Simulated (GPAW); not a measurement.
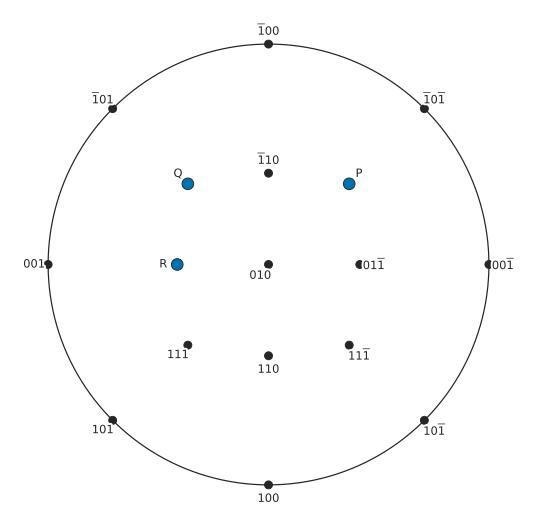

Stereographic projection of plane normals (upper hemisphere) centred on (0 1 0). Crystal: Cu₂Se, a cell listed in the Materials Project, as set up for an electronic-structure calculation. The drawing is computed from the coordinates (standard cell, symmetry found to 0.002 Å).

a = 5.802 Å, b = 5.802 Å, c = 5.802 Å, α = 90.00°, β = 90.00°, γ = 90.00°.

Index the poles marked P, Q, R.

P is (−1 1 −1), 54.7° from the centre; Q is (−1 1 1), 54.7° from the centre; R is (0 1 1), 45.0° from the centre.

What is the angle between the normals of (0 0 −1) and (−1 1 −1), and what are their d_hkl = 1/|g|?

54.7°; d = 5.802 Å and 3.350 Å.

Time and hardware: the PBE single point behind this (3 atoms in its input) took 48 s of wall time on one thread of Arm Neoverse N1. The host was shared, so the time is rough.
